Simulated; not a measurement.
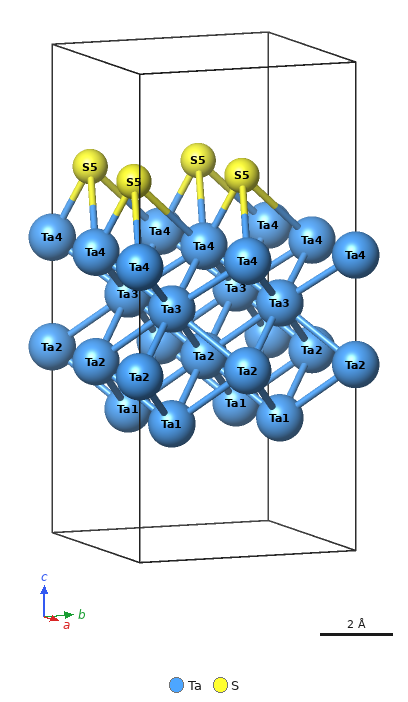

Fig. 1: The structure as given in the input (ball-and-stick view of the 2 × 2 repeat of the cell, with the vacuum cut short, seen slightly off an axis; atoms are numbered from 1 in the order of the input). An atom can appear more than once, as a periodic image.

Ta₄S: geometry relaxation (part 1 of 2)

System: Ta₄S (slab, 5 atoms in the cell).
Method: DFT LDA, scalar-relativistic, plane waves, PAW, PAW set soft_1, no spin polarisation.

The structure derives from an entry of the Crystallography Open Database. The input holds or restrains some coordinates. Figures and captions count atoms from 1; the log counts them from 0 in places.

## What the program printed
```
Warning: [file] the record states the generating functional pbe (its physics header spells it `PBE`), which answers neither for hamiltonian.xc's functional nor for the lda family's — results may be inconsistent (PPs are generated against a specific XC)
Warning: [file] the record states the generating functional pbe (its physics header spells it `PBE`), which answers neither for hamiltonian.xc's functional nor for the lda family's — results may be inconsistent (PPs are generated against a specific XC)
Engine: dft, x86_64-unknown-linux-gnu
Pseudopotentials: kind: paw
Pseudopotential: Ta, paw, valence charge 13, recommended cutoff 420 eV (normal), [file]
Pseudopotential: S, paw, valence charge 6, recommended cutoff 420 eV (normal), [file]
Functional definition: SPW92
  exchange = slater_x
  correlation = pw_c
Crystal: 5 atoms, lattice volume = 213.879 Å³
Basis set: ecut = 420 eV, 4243 PW (Γ)
Bands: 35, of which v1, the nominal top of the filled ones, is band 29 counted from 1 (28 counted from 0)
Symmetry: 2 space group operations
Space group: Cm (ITA 8), of the structure as read, at distance tolerance 6.0e-5 Å
k-points: 21 of 64 (time reversal used)
Non-local potential: Ta, projectors of the file, l = 0: 3, l = 1: 2, l = 2: 2, l = 3: 1
Non-local potential: S, projectors of the file, l = 0: 2, l = 1: 2, l = 2: 1
PAW form: soft (Blöchl's): semilocal exchange-correlation on the pseudo side does not see the compensation charge
PAW frozen core: Ta, regenerated for the run's functional, and the local potential with it (the file was generated under x = pbe(κ = 0.804, μ = 0.2195149727645171), c = pbe(β = 0.06672455060314922))
PAW frozen core: S, regenerated for the run's functional, and the local potential with it (the file was generated under x = pbe(κ = 0.804, μ = 0.2195149727645171), c = pbe(β = 0.06672455060314922))
PAW one-centre angular grid: Ta, 590 points (default); XC on 64 Gauss nodes
PAW one-centre angular grid: S, 110 points (default); XC on 64 Gauss nodes
Initial density: superposition of atomic densities (neutral atoms: chi_scale 0, normalization atom)
Initial wavefunctions: pseudopotential atomic-orbital guess
Functional: x = slater, c = lda
SCF iter   1: F=—  HF=-39604.549819 eV  |F-HF|=—  |Δ(HF+E_count)|=         —  Δρ=4.69e-2  dr2=5.09e1  ethr=3.10e-3  p=-0.000 e·Å  D=-7.08e-8 V/Å  ΔV_dip=0.00 eV  dr2_dipole=2.33e0  V_vac-E_F(+/−)=7.59/7.59 eV  ⟨swp⟩=9.7  Hψ=3893  notcnv=0
efield: sawtooth ramp at fractional position 0.8453 (placed from the atoms, in the widest stretch of the axis that holds none; the zero of the levels goes with the place), width 0.0400; the density the first Hamiltonian is built on has a dipole p = -0.000 e·Å; the dipole correction subtracts the counter field D = -7.08e-8 V/Å, which shifts the + side's vacuum level by +0.00 eV against the − side's; the planar-averaged density in the ramp window peaks in size at 1.7e-6 e/Å³
preconditioner: auto → LDOS  [metal: Δε(μ)=0.044 eV  Ē_g=5.043 eV  σ=0.100 eV  W_gap=0.24  n_scr=42 (ndim 8)  ℏωp=12.9 eV  f_vac=0.487  D(μ)=2.60/eV (n_scr^D=8)  β→1.0]
SCF iter   2: F=—  HF=-39625.747172 eV  |F-HF|=—  |Δ(HF+E_count)|=    2.12e1  Δρ=1.24e-1  dr2=9.21e2  ethr=3.10e-3  p=-0.551 e·Å  D=-4.66e-1 V/Å  ΔV_dip=9.42 eV  dr2_dipole=4.62e2  V_vac-E_F(+/−)=5.39/-4.03 eV  ⟨swp⟩=13.0  Hψ=5440  notcnv=0  defer=31  recentre
SCF iter   3: F=—  HF=-39601.886139 eV  |F-HF|=—  |Δ(HF+E_count)|=    2.39e1  Δρ=3.06e-2  dr2=2.47e1  ethr=3.10e-3  p=-0.033 e·Å  D=-2.77e-2 V/Å  ΔV_dip=0.56 eV  dr2_dipole=3.12e0  V_vac-E_F(+/−)=7.17/6.67 eV  ⟨swp⟩=11.8  Hψ=4186  notcnv=0  defer=22
SCF iter   4: F=—  HF=-39600.463887 eV  |F-HF|=—  |Δ(HF+E_count)|=    1.42e0  Δρ=5.31e-3  dr2=9.76e-1  ethr=3.10e-3  p=0.208 e·Å  D=1.76e-1 V/Å  ΔV_dip=-3.56 eV  dr2_dipole=4.62e-1  V_vac-E_F(+/−)=6.48/10.00 eV  ⟨swp⟩=6.0  Hψ=1705  notcnv=0  defer=21
SCF iter   5: F=—  HF=-39600.263523 eV  |F-HF|=—  |Δ(HF+E_count)|=   2.00e-1  Δρ=3.44e-3  dr2=2.38e-1  ethr=1.68e-3  p=0.102 e·Å  D=8.66e-2 V/Å  ΔV_dip=-1.75 eV  dr2_dipole=2.05e-1  V_vac-E_F(+/−)=6.25/7.97 eV  ⟨swp⟩=4.5  Hψ=1223  notcnv=0  defer=14
SCF iter   6: F=—  HF=-39600.157716 eV  |F-HF|=—  |Δ(HF+E_count)|=   1.06e-1  Δρ=2.68e-3  dr2=7.76e-2  ethr=4.10e-4  p=-0.100 e·Å  D=-8.42e-2 V/Å  ΔV_dip=1.70 eV  dr2_dipole=2.29e-5  V_vac-E_F(+/−)=6.16/4.45 eV  ⟨swp⟩=4.0  Hψ=1267  notcnv=0  defer=13
SCF iter   7: F=—  HF=-39600.153167 eV  |F-HF|=—  |Δ(HF+E_count)|=   4.55e-3  Δρ=6.89e-4  dr2=1.12e-2  ethr=1.34e-4  p=-0.109 e·Å  D=-9.25e-2 V/Å  ΔV_dip=1.87 eV  dr2_dipole=4.05e-3  V_vac-E_F(+/−)=6.05/4.18 eV  ⟨swp⟩=2.3  Hψ=974  notcnv=0  defer=11
SCF iter   8: F=—  HF=-39600.152570 eV  |F-HF|=—  |Δ(HF+E_count)|=   5.98e-4  Δρ=4.19e-4  dr2=5.74e-3  ethr=1.93e-5  p=-0.105 e·Å  D=-8.91e-2 V/Å  ΔV_dip=1.80 eV  dr2_dipole=1.25e-3  V_vac-E_F(+/−)=6.04/4.24 eV  ⟨swp⟩=2.1  Hψ=933  notcnv=0  defer=10
SCF iter   9: F=—  HF=-39600.152208 eV  |F-HF|=—  |Δ(HF+E_count)|=   3.62e-4  Δρ=1.15e-4  dr2=6.75e-4  ethr=9.89e-6  p=-0.113 e·Å  D=-9.56e-2 V/Å  ΔV_dip=1.93 eV  dr2_dipole=4.10e-4  V_vac-E_F(+/−)=6.04/4.11 eV  ⟨swp⟩=1.6  Hψ=769  notcnv=0  defer=10
SCF iter  10: F=—  HF=-39600.152321 eV  |F-HF|=—  |Δ(HF+E_count)|=   1.13e-4  Δρ=5.12e-5  dr2=1.30e-5  ethr=1.16e-6  p=-0.106 e·Å  D=-8.96e-2 V/Å  ΔV_dip=1.81 eV  dr2_dipole=2.99e-6  V_vac-E_F(+/−)=6.04/4.23 eV  ⟨swp⟩=2.3  Hψ=1002  notcnv=0  defer=10
SCF iter  11: F=-39600.152344 eV  HF=-39600.152346 eV  |F-HF|=2.01e-6  |Δ(HF+E_count)|=   2.53e-5  Δρ=1.47e-5  dr2=2.08e-6  ethr=2.24e-8  p=-0.105 e·Å  D=-8.86e-2 V/Å  ΔV_dip=1.79 eV  dr2_dipole=4.62e-7  V_vac-E_F(+/−)=6.04/4.25 eV  ⟨swp⟩=16.4  Hψ=4528  notcnv=0
SCF 1 converged in 11 iterations: F = -39600.152344 eV  dr2 = 2.08e-6
  greatest PAW one-centre occupation: 0.999 electrons in one spin orbital (limit 2), on the Ta atom at site 1 (counted from 0), in its partial waves of l = 0
relax step   1: F+E_penalty+E_count = -39600.15234413 eV  Δ(F+E_penalty+E_count) = +0.000e0 eV  max|allowed force component| = 3.354e0 eV/Å  Δτ_max = 0.0000 Å  (11 SCF iters, dr2 threshold 1.56e-5 eV, accepted)
Initial density: handed on by an earlier stage of this run
Initial wavefunctions: those handed on with the density
iter 1 solved again at ethr=1.83e-3 eV; its pass at ethr=3.10e-3 eV (dr2=1.06e0 eV) is discarded
SCF iter   1: F=—  HF=-39600.648073 eV  |F-HF|=—  |Δ(HF+E_count)|=         —  Δρ=1.10e-2  dr2=1.02e0  ethr=1.83e-3  p=-0.105 e·Å  D=-8.86e-2 V/Å  ΔV_dip=1.79 eV  dr2_dipole=3.41e-2  V_vac-E_F(+/−)=5.95/4.16 eV  ⟨swp⟩=1.9  Hψ=2838  notcnv=0  defer=7
efield: sawtooth ramp at fractional position 0.8453 (handed on by an earlier solve), width 0.0400; the density the first Hamiltonian is built on has a dipole p = -0.105 e·Å; the dipole correction subtracts the counter field D = -8.86e-2 V/Å, which shifts the + side's vacuum level by +1.79 eV against the − side's; the planar-averaged density in the ramp window peaks in size at 8.7e-6 e/Å³
preconditioner: auto → LDOS  [metal: Δε(μ)=0.031 eV  Ē_g=4.512 eV  σ=0.100 eV  W_gap=0.17  n_scr=42 (ndim 8)  ℏωp=12.9 eV  f_vac=0.491  D(μ)=4.30/eV (n_scr^D=12)  β→1.0]
SCF iter   2: F=—  HF=-39600.569659 eV  |F-HF|=—  |Δ(HF+E_count)|=   7.84e-2  Δρ=5.40e-3  dr2=1.73e-1  ethr=1.77e-3  p=-0.085 e·Å  D=-7.19e-2 V/Å  ΔV_dip=1.45 eV  dr2_dipole=9.79e-3  V_vac-E_F(+/−)=5.61/4.16 eV  ⟨swp⟩=2.8  Hψ=1144  notcnv=0  defer=7
SCF iter   3: F=—  HF=-39600.545758 eV  |F-HF|=—  |Δ(HF+E_count)|=   2.39e-2  Δρ=1.83e-3  dr2=2.36e-2  ethr=2.99e-4  p=-0.101 e·Å  D=-8.57e-2 V/Å  ΔV_dip=1.73 eV  dr2_dipole=1.08e-5  V_vac-E_F(+/−)=5.90/4.16 eV  ⟨swp⟩=2.8  Hψ=1328  notcnv=0  defer=11
SCF iter   4: F=—  HF=-39600.541361 eV  |F-HF|=—  |Δ(HF+E_count)|=   4.40e-3  Δρ=4.55e-4  dr2=1.67e-3  ethr=4.07e-5  p=-0.098 e·Å  D=-8.26e-2 V/Å  ΔV_dip=1.67 eV  dr2_dipole=2.50e-4  V_vac-E_F(+/−)=5.81/4.14 eV  ⟨swp⟩=2.8  Hψ=1145  notcnv=0  defer=12
SCF iter   5: F=—  HF=-39600.541258 eV  |F-HF|=—  |Δ(HF+E_count)|=   1.03e-4  Δρ=1.49e-4  dr2=1.12e-4  ethr=2.87e-6  p=-0.099 e·Å  D=-8.36e-2 V/Å  ΔV_dip=1.69 eV  dr2_dipole=2.52e-5  V_vac-E_F(+/−)=5.83/4.14 eV  ⟨swp⟩=2.0  Hψ=1008  notcnv=0  defer=11
SCF iter   6: F=-39600.541255 eV  HF=-39600.541257 eV  |F-HF|=1.57e-6  |Δ(HF+E_count)|=   1.08e-6  Δρ=4.04e-5  dr2=4.10e-6  ethr=1.72e-7  p=-0.099 e·Å  D=-8.36e-2 V/Å  ΔV_dip=1.69 eV  dr2_dipole=1.12e-6  V_vac-E_F(+/−)=5.82/4.14 eV  ⟨swp⟩=10.7  Hψ=3684  notcnv=0
SCF 2 converged in 6 iterations: F = -39600.541255 eV  dr2 = 4.10e-6
[... from here on the iterations of each SCF are left out, up to the last one ...]
relax step   2: F+E_penalty+E_count = -39600.54125511 eV  Δ(F+E_penalty+E_count) = -3.889e-1 eV  max|allowed force component| = 3.985e-1 eV/Å  Δτ_max = 0.1947 Å  (6 SCF iters, dr2 threshold 1.00e-4 eV, accepted)
efield: sawtooth ramp at fractional position 0.8453 (handed on by an earlier solve), width 0.0400; the density the first Hamiltonian is built on has a dipole p = -0.099 e·Å; the dipole correction subtracts the counter field D = -8.36e-2 V/Å, which shifts the + side's vacuum level by +1.69 eV against the − side's; the planar-averaged density in the ramp window peaks in size at 8.0e-6 e/Å³
preconditioner: auto → LDOS  [metal: Δε(μ)=0.014 eV  Ē_g=4.500 eV  σ=0.100 eV  W_gap=0.08  n_scr=42 (ndim 8)  ℏωp=12.9 eV  f_vac=0.487  D(μ)=5.31/eV (n_scr^D=32)  β→1.0]
SCF 3 converged in 7 iterations: F = -39600.598643 eV  dr2 = 3.43e-7
relax step   3: F+E_penalty+E_count = -39600.59864298 eV  Δ(F+E_penalty+E_count) = -5.739e-2 eV  max|allowed force component| = 2.150e-1 eV/Å  Δτ_max = 0.1621 Å  (7 SCF iters, dr2 threshold 9.92e-6 eV, accepted)
efield: sawtooth ramp at fractional position 0.8453 (handed on by an earlier solve), width 0.0400; the density the first Hamiltonian is built on has a dipole p = -0.098 e·Å; the dipole correction subtracts the counter field D = -8.27e-2 V/Å, which shifts the + side's vacuum level by +1.67 eV against the − side's; the planar-averaged density in the ramp window peaks in size at 8.4e-6 e/Å³
preconditioner: auto → LDOS  [metal: Δε(μ)=0.017 eV  Ē_g=4.540 eV  σ=0.100 eV  W_gap=0.09  n_scr=42 (ndim 8)  ℏωp=12.9 eV  f_vac=0.489  D(μ)=2.94/eV (n_scr^D=10)  β→1.0]
SCF 4 converged in 7 iterations: F = -39600.659002 eV  dr2 = 1.78e-7
relax step   4: F+E_penalty+E_count = -39600.65900168 eV  Δ(F+E_penalty+E_count) = -6.036e-2 eV  max|allowed force component| = 2.099e-1 eV/Å  Δτ_max = 0.1748 Å  (7 SCF iters, dr2 threshold 2.89e-6 eV, accepted)
efield: sawtooth ramp at fractional position 0.8453 (handed on by an earlier solve), width 0.0400; the density the first Hamiltonian is built on has a dipole p = -0.091 e·Å; the dipole correction subtracts the counter field D = -7.72e-2 V/Å, which shifts the + side's vacuum level by +1.56 eV against the − side's; the planar-averaged density in the ramp window peaks in size at 8.5e-6 e/Å³
preconditioner: auto → LDOS  [metal: Δε(μ)=0.018 eV  Ē_g=4.601 eV  σ=0.100 eV  W_gap=0.10  n_scr=42 (ndim 8)  ℏωp=12.9 eV  f_vac=0.495  D(μ)=4.66/eV (n_scr^D=24)  β→1.0]
SCF 5 converged in 6 iterations: F = -39600.695586 eV  dr2 = 5.34e-6
relax step   5: F+E_penalty+E_count = -39600.69558609 eV  Δ(F+E_penalty+E_count) = -3.658e-2 eV  max|allowed force component| = 2.530e-1 eV/Å  Δτ_max = 0.1950 Å  (6 SCF iters, dr2 threshold 1.28e-5 eV, accepted)
efield: sawtooth ramp at fractional position 0.8453 (handed on by an earlier solve), width 0.0400; the density the first Hamiltonian is built on has a dipole p = -0.079 e·Å; the dipole correction subtracts the counter field D = -6.68e-2 V/Å, which shifts the + side's vacuum level by +1.35 eV against the − side's; the planar-averaged density in the ramp window peaks in size at 8.2e-6 e/Å³
preconditioner: auto → LDOS  [metal: Δε(μ)=0.007 eV  Ē_g=4.692 eV  σ=0.100 eV  W_gap=0.04  n_scr=42 (ndim 8)  ℏωp=12.9 eV  f_vac=0.500  D(μ)=4.97/eV (n_scr^D=32)  β→1.0]
SCF 6 converged in 6 iterations: F = -39600.709841 eV  dr2 = 4.26e-6
relax step   6: F+E_penalty+E_count = -39600.70984052 eV  Δ(F+E_penalty+E_count) = -1.425e-2 eV  max|allowed force component| = 2.578e-1 eV/Å  Δτ_max = 0.1138 Å  (6 SCF iters, dr2 threshold 6.10e-5 eV, accepted)
efield: sawtooth ramp at fractional position 0.8453 (handed on by an earlier solve), width 0.0400; the density the first Hamiltonian is built on has a dipole p = -0.068 e·Å; the dipole correction subtracts the counter field D = -5.72e-2 V/Å, which shifts the + side's vacuum level by +1.16 eV against the − side's; the planar-averaged density in the ramp window peaks in size at 8.6e-6 e/Å³
preconditioner: auto → LDOS  [metal: Δε(μ)=0.025 eV  Ē_g=4.778 eV  σ=0.100 eV  W_gap=0.14  n_scr=42 (ndim 8)  ℏωp=12.9 eV  f_vac=0.504  D(μ)=5.17/eV (n_scr^D=32)  β→1.0]
SCF 7 converged in 5 iterations: F = -39600.744314 eV  dr2 = 4.02e-5
relax step   7: F+E_penalty+E_count = -39600.74431385 eV  Δ(F+E_penalty+E_count) = -3.447e-2 eV  max|allowed force component| = 3.994e-1 eV/Å  Δτ_max = 0.1029 Å  (5 SCF iters, dr2 threshold 6.65e-5 eV, accepted)
efield: sawtooth ramp at fractional position 0.8453 (handed on by an earlier solve), width 0.0400; the density the first Hamiltonian is built on has a dipole p = -0.050 e·Å; the dipole correction subtracts the counter field D = -4.20e-2 V/Å, which shifts the + side's vacuum level by +0.85 eV against the − side's; the planar-averaged density in the ramp window peaks in size at 1.0e-5 e/Å³
preconditioner: auto → LDOS  [metal: Δε(μ)=0.113 eV  Ē_g=4.923 eV  σ=0.100 eV  W_gap=0.49  n_scr=42 (ndim 8)  ℏωp=12.9 eV  f_vac=0.509  D(μ)=6.53/eV (n_scr^D=50)  β→1.0]
SCF 8 converged in 6 iterations: F = -39600.860369 eV  dr2 = 2.11e-5
relax step   8: F+E_penalty+E_count = -39600.86036934 eV  Δ(F+E_penalty+E_count) = -1.161e-1 eV  max|allowed force component| = 1.023e0 eV/Å  Δτ_max = 0.1945 Å  (6 SCF iters, dr2 threshold 1.00e-4 eV, accepted)
efield: sawtooth ramp at fractional position 0.8453 (handed on by an earlier solve), width 0.0400; the density the first Hamiltonian is built on has a dipole p = -0.028 e·Å; the dipole correction subtracts the counter field D = -2.36e-2 V/Å, which shifts the + side's vacuum level by +0.48 eV against the − side's; the planar-averaged density in the ramp window peaks in size at 8.6e-6 e/Å³
preconditioner: auto → LDOS  [metal: Δε(μ)=0.037 eV  Ē_g=5.030 eV  σ=0.100 eV  W_gap=0.20  n_scr=42 (ndim 8)  ℏωp=12.9 eV  f_vac=0.510  D(μ)=5.45/eV (n_scr^D=40)  β→1.0]
SCF 9 converged in 6 iterations: F = -39600.959828 eV  dr2 = 6.81e-6
relax step   9: F+E_penalty+E_count = -39600.95982780 eV  Δ(F+E_penalty+E_count) = -9.946e-2 eV  max|allowed force component| = 7.322e-1 eV/Å  Δτ_max = 0.1386 Å  (6 SCF iters, dr2 threshold 1.00e-4 eV, accepted)
efield: sawtooth ramp at fractional position 0.8453 (handed on by an earlier solve), width 0.0400; the density the first Hamiltonian is built on has a dipole p = -0.021 e·Å; the dipole correction subtracts the counter field D = -1.81e-2 V/Å, which shifts the + side's vacuum level by +0.37 eV against the − side's; the planar-averaged density in the ramp window peaks in size at 9.3e-6 e/Å³
preconditioner: auto → LDOS  [metal: Δε(μ)=0.063 eV  Ē_g=5.026 eV  σ=0.100 eV  W_gap=0.34  n_scr=42 (ndim 8)  ℏωp=12.9 eV  f_vac=0.505  D(μ)=4.97/eV (n_scr^D=32)  β→1.0]
SCF 10 converged in 6 iterations: F = -39601.030294 eV  dr2 = 7.91e-6
relax step  10: F+E_penalty+E_count = -39601.03029405 eV  Δ(F+E_penalty+E_count) = -7.047e-2 eV  max|allowed force component| = 3.281e-1 eV/Å  Δτ_max = 0.1930 Å  (6 SCF iters, dr2 threshold 1.00e-4 eV, accepted)
efield: sawtooth ramp at fractional position 0.8453 (handed on by an earlier solve), width 0.0400; the density the first Hamiltonian is built on has a dipole p = -0.024 e·Å; the dipole correction subtracts the counter field D = -2.01e-2 V/Å, which shifts the + side's vacuum level by +0.41 eV against the − side's; the planar-averaged density in the ramp window peaks in size at 9.8e-6 e/Å³
preconditioner: auto → LDOS  [metal: Δε(μ)=0.070 eV  Ē_g=4.956 eV  σ=0.100 eV  W_gap=0.38  n_scr=42 (ndim 8)  ℏωp=12.9 eV  f_vac=0.502  D(μ)=5.77/eV (n_scr^D=42)  β→1.0]
SCF 11 converged in 5 iterations: F = -39601.042693 eV  dr2 = 3.51e-6
relax step  11: F+E_penalty+E_count = -39601.04269293 eV  Δ(F+E_penalty+E_count) = -1.240e-2 eV  max|allowed force component| = 3.768e-2 eV/Å  Δτ_max = 0.0922 Å  (5 SCF iters, dr2 threshold 2.16e-5 eV, accepted)
SCF iter   1: F=—  HF=-39601.042738 eV  |F-HF|=—  |Δ(HF+E_count)|=         —  Δρ=1.75e-4  dr2=1.43e-4  ethr=3.21e-6  p=-0.031 e·Å  D=-2.64e-2 V/Å  ΔV_dip=0.53 eV  dr2_dipole=6.71e-5  V_vac-E_F(+/−)=4.71/4.18 eV  ⟨swp⟩=2.3  Hψ=1365  notcnv=0
efield: sawtooth ramp at fractional position 0.8453 (handed on by an earlier solve), width 0.0400; the density the first Hamiltonian is built on has a dipole p = -0.031 e·Å; the dipole correction subtracts the counter field D = -2.64e-2 V/Å, which shifts the + side's vacuum level by +0.53 eV against the − side's; the planar-averaged density in the ramp window peaks in size at 9.6e-6 e/Å³
preconditioner: auto → LDOS  [metal: Δε(μ)=0.065 eV  Ē_g=4.940 eV  σ=0.100 eV  W_gap=0.35  n_scr=42 (ndim 8)  ℏωp=12.9 eV  f_vac=0.502  D(μ)=5.57/eV (n_scr^D=40)  β→1.0]
SCF iter   2: F=—  HF=-39601.042711 eV  |F-HF|=—  |Δ(HF+E_count)|=   2.76e-5  Δρ=6.17e-5  dr2=1.89e-5  ethr=2.47e-7  p=-0.031 e·Å  D=-2.61e-2 V/Å  ΔV_dip=0.53 eV  dr2_dipole=3.24e-6  V_vac-E_F(+/−)=4.71/4.18 eV  ⟨swp⟩=2.5  Hψ=1190  notcnv=0
SCF iter   3: F=—  HF=-39601.042837 eV  |F-HF|=—  |Δ(HF+E_count)|=   1.27e-4  Δρ=3.78e-5  dr2=6.62e-6  ethr=3.26e-8  p=-0.031 e·Å  D=-2.61e-2 V/Å  ΔV_dip=0.53 eV  dr2_dipole=1.11e-7  V_vac-E_F(+/−)=4.71/4.18 eV  ⟨swp⟩=2.9  Hψ=1050  notcnv=0
SCF iter   4: F=—  HF=-39601.042836 eV  |F-HF|=—  |Δ(HF+E_count)|=   1.13e-6  Δρ=7.29e-6  dr2=2.65e-7  ethr=1.14e-8  p=-0.031 e·Å  D=-2.60e-2 V/Å  ΔV_dip=0.53 eV  dr2_dipole=1.10e-8  V_vac-E_F(+/−)=4.71/4.18 eV  ⟨swp⟩=2.7  Hψ=1026  notcnv=0
SCF iter   5: F=-39601.042836 eV  HF=-39601.042836 eV  |F-HF|=3.91e-8  |Δ(HF+E_count)|=   9.05e-9  Δρ=3.24e-6  dr2=5.47e-8  ethr=1.72e-10  p=-0.031 e·Å  D=-2.60e-2 V/Å  ΔV_dip=0.53 eV  dr2_dipole=6.27e-11  V_vac-E_F(+/−)=4.71/4.18 eV  ⟨swp⟩=10.1  Hψ=3680  notcnv=0
SCF 12 converged in 5 iterations: F = -39601.042836 eV  dr2 = 5.47e-8
relax step  12: F+E_penalty+E_count = -39601.04283629 eV  Δ(F+E_penalty+E_count) = -1.434e-4 eV  max|allowed force component| = 3.063e-3 eV/Å  Δτ_max = 0.0066 Å  (5 SCF iters, accepted)
```

Timing: the LDA relaxation behind this (5 atoms in its input) needed 87 s of wall time on one thread of Intel Xeon 6975P-C (Granite Rapids), with a peak memory of 0.49 GiB. Command: `dft run input.yaml --threads 1 --pin off --max-ram 3072MiB --backend cpu --events-out ev --progress --plain --runs-dir out`. The host was shared with other jobs. The program was a development build.
